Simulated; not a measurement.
# CuSbPbS3: band-structure calculation (part 2 of 2)

CuSbPbS3 (Pmn2₁, 24 atoms in the cell); DFT PBEsol, scalar-relativistic, plane waves, PAW, no spin polarisation; cutoff 420 eV, 6×6×4 k-mesh, Gaussian smearing of 0.02 eV. The structure derives from an entry of the Crystallography Open Database.

Geometry of the input (Å; fractional positions):
```
7.7520  0.0000  0.0000
0.0000  8.0266  0.0000
0.0000  0.0000  8.5888
Cu 0.2439  0.2814  0.4213
Cu 0.7561  0.2814  0.4213
Cu 0.7439  0.7186  0.9213
Cu 0.2561  0.7186  0.9213
Sb 0.5000  0.0733  0.0448
Sb 0.0000  0.9267  0.5448
Sb 0.0000  0.5101  0.1569
Sb 0.5000  0.4899  0.6569
Pb 0.0000  0.0751  0.9902
Pb 0.5000  0.9249  0.4902
Pb 0.5000  0.5656  0.1773
Pb 0.0000  0.4344  0.6773
S  0.0000  0.2351  0.2835
S  0.5000  0.7649  0.7835
S  0.5000  0.2328  0.2929
S  0.0000  0.7672  0.7929
S  0.2381  0.1097  0.6365
S  0.7619  0.1097  0.6365
S  0.7381  0.8903  0.1365
S  0.2619  0.8903  0.1365
S  0.2639  0.5679  0.4753
S  0.7361  0.5679  0.4753
S  0.7639  0.4321  0.9753
S  0.2361  0.4321  0.9753
```

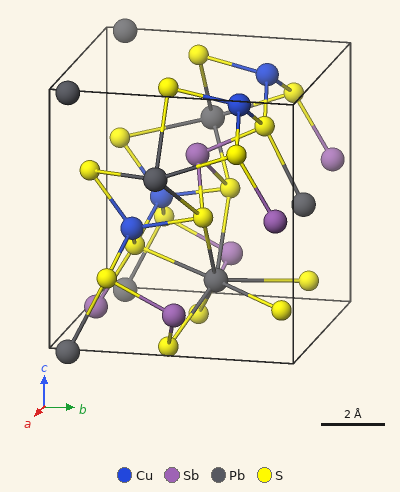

Figure 1. The input geometry (ball-and-stick view of the cell of the calculation, seen slightly off an axis). An atom can appear more than once, as a periodic image.

The program's output, continued
```
  k-point 0: bands = ["-102.8515", "-102.8515", "-102.8515", "-102.8515", "-60.4459", "-60.4458", "-60.4456", "-60.4456", "-60.3811", "-60.3811", "-60.3811", "-60.3811", "-60.3589", "-60.3589", "-60.3589", "-60.3589", "-20.8568", "-20.8564", "-20.8523", "-20.8523", "-20.7854", "-20.7854", "-20.7852", "-20.7852", "-20.7818", "-20.7817", "-20.7751", "-20.7750", "-20.7406", "-20.7406", "-20.7211", "-20.7211", "-20.7121", "-20.7120", "-20.6798", "-20.6798", "-8.2490", "-8.2203", "-8.2191", "-8.2142",
      "-8.2129", "-8.2071", "-8.2011", "-8.2011", "-8.1960", "-8.1898", "-8.1739", "-8.1735", "-8.1733", "-8.1693", "-8.1533", "-8.1525", "-8.1388", "-8.1346", "-8.1298", "-8.1298", "-5.8635", "-5.0979", "-4.8898", "-4.8743", "-4.5062", "-4.2071", "-4.2045", "-4.1571", "-3.8818", "-3.7521", "-3.7492", "-3.6810", "-0.7189", "-0.4456", "-0.4408", "-0.0729", "0.1180", "0.3198", "0.4119", "1.7041", "2.9651", "3.1829", "3.3047", "3.3119",
      "3.4785", "3.7862", "3.9932", "4.0061", "4.0236", "4.3608", "4.6764", "4.6857", "4.7531", "4.7861", "4.9639", "4.9658", "5.1839", "5.2255", "5.3307", "5.3562", "5.4092", "5.4425", "5.4748", "5.5424", "5.6099", "5.8039", "5.8149", "5.8406", "5.9557", "6.0574", "6.1775", "6.2181", "6.5586", "6.5794", "6.7218", "6.7393", "6.8006", "6.9960", "7.0937", "7.0962", "7.1443", "7.1564", "7.2075", "7.3152",
      "7.4356", "7.4818", "7.5341", "7.6024", "7.6832", "7.7207", "7.8911", "7.9394", "8.1080", "8.1967", "8.3955", "8.6443", "9.2373", "9.2641", "9.7488", "9.8933", "10.2608", "10.3127", "10.6838", "10.7070", "10.9237", "11.0331", "11.2510", "11.3089", "11.3355", "11.8698", "11.9528", "11.9891", "12.1359", "12.2221", "12.5705", "12.5710", "12.9368", "13.1920", "13.2691", "13.4584", "13.5311", "13.5885", "13.5925", "13.9211",
      "13.9439", "14.4601", "14.6672", "14.8592", "14.9289", "15.0963", "15.6299", "15.7281", "15.7709", "16.0981", "16.3065", "16.3623", "16.4744", "16.5498", "16.6460", "16.7280", "16.9587", "17.0469", "17.1774", "17.3830", "17.4459", "17.5524", "17.5864", "17.8470", "17.8950", "17.9736", "18.1589", "18.1930", "18.4049", "18.4127", "18.5057", "18.5321"]
  k-point 1: bands = ["-102.8515", "-102.8515", "-102.8515", "-102.8515", "-60.4458", "-60.4458", "-60.4456", "-60.4456", "-60.3811", "-60.3811", "-60.3811", "-60.3811", "-60.3589", "-60.3589", "-60.3589", "-60.3589", "-20.8568", "-20.8565", "-20.8523", "-20.8523", "-20.7854", "-20.7854", "-20.7852", "-20.7852", "-20.7818", "-20.7817", "-20.7751", "-20.7750", "-20.7406", "-20.7406", "-20.7211", "-20.7211", "-20.7121", "-20.7120", "-20.6798", "-20.6798", "-8.2451", "-8.2244", "-8.2189", "-8.2141",
      "-8.2129", "-8.2073", "-8.2010", "-8.1999", "-8.1958", "-8.1908", "-8.1735", "-8.1732", "-8.1728", "-8.1698", "-8.1534", "-8.1529", "-8.1382", "-8.1353", "-8.1296", "-8.1296", "-5.7909", "-5.2922", "-4.8843", "-4.8780", "-4.3134", "-4.2063", "-4.1703", "-4.1618", "-3.9358", "-3.8278", "-3.7370", "-3.6868", "-0.6571", "-0.4215", "-0.3392", "-0.1558", "0.0390", "0.2349", "0.5906", "1.4696", "3.0498", "3.3288", "3.4214", "3.4302",
      "3.5127", "3.5658", "3.9504", "4.1086", "4.2220", "4.2915", "4.5131", "4.7265", "4.7754", "4.8714", "5.0139", "5.0221", "5.0636", "5.2984", "5.3025", "5.3099", "5.3626", "5.4201", "5.5214", "5.5582", "5.5807", "5.5815", "5.7904", "5.8541", "5.8687", "5.8863", "6.1253", "6.2667", "6.5102", "6.5413", "6.6626", "6.6948", "6.7108", "6.8579", "6.8931", "6.9955", "7.0948", "7.1360", "7.2061", "7.2523",
      "7.5221", "7.5431", "7.5671", "7.6523", "7.7277", "7.7320", "8.0093", "8.0267", "8.2065", "8.2498", "8.2899", "8.5737", "9.5097", "9.6334", "10.1009", "10.1130", "10.4613", "10.5201", "10.5790", "10.8943", "10.9918", "11.1373", "11.2043", "11.4323", "11.5195", "11.5616", "11.7497", "11.9196", "12.1070", "12.1909", "12.2076", "12.3865", "12.9550", "13.1323", "13.2358", "13.3459", "13.3717", "13.5457", "13.6044", "13.6664",
      "14.2000", "14.4707", "14.7675", "14.8381", "15.0082", "15.2959", "15.5660", "15.5932", "15.7518", "15.8319", "16.1536", "16.2149", "16.2248", "16.4205", "16.4866", "16.7827", "16.9176", "17.0202", "17.0450", "17.3730", "17.4005", "17.4039", "17.5675", "17.6260", "17.6933", "18.1655", "18.2149", "18.2969", "18.3947", "18.5548", "18.7058", "18.7424"]
  k-point 2: bands = ["-102.8515", "-102.8515", "-102.8515", "-102.8515", "-60.4458", "-60.4458", "-60.4456", "-60.4456", "-60.3811", "-60.3811", "-60.3811", "-60.3811", "-60.3589", "-60.3589", "-60.3588", "-60.3588", "-20.8566", "-20.8566", "-20.8523", "-20.8523", "-20.7854", "-20.7854", "-20.7852", "-20.7852", "-20.7818", "-20.7818", "-20.7751", "-20.7751", "-20.7406", "-20.7406", "-20.7211", "-20.7211", "-20.7120", "-20.7120", "-20.6798", "-20.6798", "-8.2352", "-8.2352", "-8.2162", "-8.2162",
      "-8.2098", "-8.2098", "-8.2004", "-8.2004", "-8.1933", "-8.1933", "-8.1732", "-8.1732", "-8.1712", "-8.1712", "-8.1534", "-8.1534", "-8.1368", "-8.1368", "-8.1295", "-8.1295", "-5.5846", "-5.5846", "-4.8776", "-4.8776", "-4.1948", "-4.1948", "-4.0539", "-4.0539", "-4.0326", "-4.0326", "-3.7093", "-3.7093", "-0.4900", "-0.4900", "-0.2236", "-0.2236", "0.0420", "0.0420", "0.9994", "0.9994", "3.2330", "3.2330", "3.4841", "3.4841",
      "3.8053", "3.8053", "3.9751", "3.9751", "4.0618", "4.0618", "4.7762", "4.7762", "4.8392", "4.8392", "5.0146", "5.0146", "5.0552", "5.0552", "5.2963", "5.2963", "5.3323", "5.3323", "5.4205", "5.4205", "5.6398", "5.6398", "5.7374", "5.7374", "5.9743", "5.9743", "6.2149", "6.2149", "6.3925", "6.3925", "6.5813", "6.5813", "6.6877", "6.6877", "6.8755", "6.8755", "7.1067", "7.1067", "7.2309", "7.2309",
      "7.5133", "7.5133", "7.5516", "7.5516", "7.8397", "7.8397", "8.0170", "8.0170", "8.3573", "8.3573", "8.4084", "8.4084", "10.1463", "10.1463", "10.2390", "10.2390", "10.6346", "10.6346", "10.7777", "10.7777", "11.0331", "11.0331", "11.2896", "11.2896", "11.4801", "11.4801", "11.7628", "11.7628", "12.1731", "12.1731", "12.3356", "12.3356", "12.7625", "12.7625", "12.9501", "12.9501", "13.4458", "13.4458", "13.7442", "13.7442",
      "14.3971", "14.3971", "14.6149", "14.6149", "15.3070", "15.3070", "15.6182", "15.6182", "15.7383", "15.7383", "15.8723", "15.8723", "16.5497", "16.5497", "16.6433", "16.6433", "16.8138", "16.8138", "17.0088", "17.0088", "17.2876", "17.2876", "17.5067", "17.5067", "18.0035", "18.0035", "18.0663", "18.0663", "18.4923", "18.4923", "18.8241", "18.8241"]
  k-point 47: bands = ["-102.8515", "-102.8515", "-102.8515", "-102.8515", "-60.4458", "-60.4458", "-60.4457", "-60.4457", "-60.3811", "-60.3811", "-60.3811", "-60.3811", "-60.3589", "-60.3589", "-60.3589", "-60.3589", "-20.8566", "-20.8566", "-20.8523", "-20.8523", "-20.7854", "-20.7854", "-20.7852", "-20.7852", "-20.7818", "-20.7818", "-20.7751", "-20.7751", "-20.7406", "-20.7406", "-20.7211", "-20.7211", "-20.7120", "-20.7120", "-20.6798", "-20.6798", "-8.2375", "-8.2375", "-8.2139", "-8.2139",
      "-8.2095", "-8.2095", "-8.1976", "-8.1976", "-8.1954", "-8.1954", "-8.1749", "-8.1749", "-8.1722", "-8.1722", "-8.1523", "-8.1523", "-8.1370", "-8.1370", "-8.1290", "-8.1290", "-5.2869", "-5.2869", "-5.0032", "-5.0032", "-4.6119", "-4.6119", "-4.2090", "-4.2090", "-3.7932", "-3.7932", "-3.7364", "-3.7364", "-0.3167", "-0.3167", "0.0946", "0.0946", "0.3446", "0.3446", "0.8567", "0.8567", "3.1395", "3.1395", "3.4010", "3.4010",
      "3.6766", "3.6766", "3.8403", "3.8403", "4.0298", "4.0298", "4.0783", "4.0783", "4.7911", "4.7911", "4.8238", "4.8238", "5.0921", "5.0921", "5.1887", "5.1887", "5.4014", "5.4014", "5.5339", "5.5339", "5.6988", "5.6988", "5.9072", "5.9072", "6.2622", "6.2622", "6.3840", "6.3840", "6.4653", "6.4653", "6.6607", "6.6607", "6.7954", "6.7954", "6.8599", "6.8599", "7.1047", "7.1047", "7.3312", "7.3312",
      "7.5276", "7.5276", "7.5655", "7.5655", "7.7079", "7.7079", "7.9066", "7.9066", "8.0574", "8.0574", "8.1531", "8.1531", "9.8496", "9.8496", "10.2422", "10.2422", "10.5377", "10.5377", "10.7843", "10.7843", "11.0259", "11.0259", "11.2903", "11.2903", "11.8063", "11.8063", "12.1058", "12.1058", "12.5888", "12.5888", "12.6608", "12.6608", "12.8792", "12.8792", "13.2940", "13.2940", "14.2628", "14.2628", "14.4425", "14.4425",
      "14.7248", "14.7248", "14.8084", "14.8084", "15.0699", "15.0699", "15.1164", "15.1164", "15.7640", "15.7640", "15.8703", "15.8703", "16.2814", "16.2814", "16.3849", "16.3849", "16.4813", "16.4813", "16.8649", "16.8649", "17.2623", "17.2623", "17.3655", "17.3655", "17.5948", "17.5948", "17.6708", "17.6708", "18.0151", "18.0151", "18.1327", "18.1327"]
--- Löwdin populations: 24 sites ---
  site symbol       q [e]
     0     Cu     18.3820
     1     Cu     18.3820
     2     Cu     18.3820
     3     Cu     18.3820
     4     Sb     14.2971
     5     Sb     14.2971
     6     Sb     14.3216
     7     Sb     14.3216
     8     Pb     13.5238
     9     Pb     13.5238
    10     Pb     13.5690
    11     Pb     13.5690
    12      S      6.4810
    13      S      6.4810
    14      S      6.4683
    15      S      6.4683
    16      S      6.4371
    17      S      6.4371
    18      S      6.4371
    19      S      6.4371
    20      S      6.4494
    21      S      6.4494
    22      S      6.4494
    23      S      6.4494
  spilling = 0.006078 (of n_electrons = 264.000000)
```

File populations.tsv
```
# site	symbol	l	j	q
# orbitals = lowdin
# n_electrons = 264.000000
# spilling = 0.006078
0	Cu	0_3S	-	1.996972
0	Cu	0_4S	-	0.627847
0	Cu	1_3P	-	5.999053
0	Cu	2_3D	-	9.758128
1	Cu	0_3S	-	1.996972
1	Cu	0_4S	-	0.627847
1	Cu	1_3P	-	5.999053
1	Cu	2_3D	-	9.758128
2	Cu	0_3S	-	1.996972
2	Cu	0_4S	-	0.627847
2	Cu	1_3P	-	5.999053
2	Cu	2_3D	-	9.758128
3	Cu	0_3S	-	1.996972
3	Cu	0_4S	-	0.627847
3	Cu	1_3P	-	5.999053
3	Cu	2_3D	-	9.758128
4	Sb	0_5S	-	1.819003
4	Sb	1_5P	-	2.481004
4	Sb	2_4D	-	9.997063
5	Sb	0_5S	-	1.819003
5	Sb	1_5P	-	2.481004
5	Sb	2_4D	-	9.997063
6	Sb	0_5S	-	1.812152
6	Sb	1_5P	-	2.512380
6	Sb	2_4D	-	9.997086
7	Sb	0_5S	-	1.812152
7	Sb	1_5P	-	2.512380
7	Sb	2_4D	-	9.997086
8	Pb	0_6S	-	1.928481
8	Pb	1_6P	-	1.599639
8	Pb	2_5D	-	9.995662
9	Pb	0_6S	-	1.928481
9	Pb	1_6P	-	1.599639
9	Pb	2_5D	-	9.995662
10	Pb	0_6S	-	1.939253
10	Pb	1_6P	-	1.633955
10	Pb	2_5D	-	9.995819
11	Pb	0_6S	-	1.939253
11	Pb	1_6P	-	1.633955
11	Pb	2_5D	-	9.995819
12	S	0_3S	-	1.775726
12	S	1_3P	-	4.705230
13	S	0_3S	-	1.775726
13	S	1_3P	-	4.705230
14	S	0_3S	-	1.765881
14	S	1_3P	-	4.702385
15	S	0_3S	-	1.765881
15	S	1_3P	-	4.702385
16	S	0_3S	-	1.804308
16	S	1_3P	-	4.632781
17	S	0_3S	-	1.804308
17	S	1_3P	-	4.632781
18	S	0_3S	-	1.804308
18	S	1_3P	-	4.632781
19	S	0_3S	-	1.804308
19	S	1_3P	-	4.632781
20	S	0_3S	-	1.809726
20	S	1_3P	-	4.639701
21	S	0_3S	-	1.809726
21	S	1_3P	-	4.639701
22	S	0_3S	-	1.809726
22	S	1_3P	-	4.639701
23	S	0_3S	-	1.809726
23	S	1_3P	-	4.639701
```

Summary

```json
{"quantity": "outcome", "value": "converged"}
{"quantity": "space group (tolerance 0.01 Å)", "value": "Pmn2₁ (31)"}
{"quantity": "electrons treated", "value": "264"}
{"quantity": "free energy", "value": "−109634.6061 eV"}
{"quantity": "Fermi energy", "value": "8.941 eV"}
{"quantity": "gap on the k-point mesh", "value": "0.59 eV"}
{"quantity": "gap on the band path", "value": "0.59 eV"}
{"quantity": "pressure", "value": "0.00 GPa"}
{"quantity": "largest force (length of the vector)", "value": "0.005 eV/Å"}
{"quantity": "hardware", "value": "8 threads of Intel Xeon @ 2.50GHz (Skylake/Cascade Lake), 189 GiB of memory available, shared host"}
{"quantity": "wall time", "value": "15 min (CPU time 1.7 h)"}
{"quantity": "peak memory", "value": "11 GiB"}
```

Remarks

Spin–orbit coupling is left out, which matters for Pb.
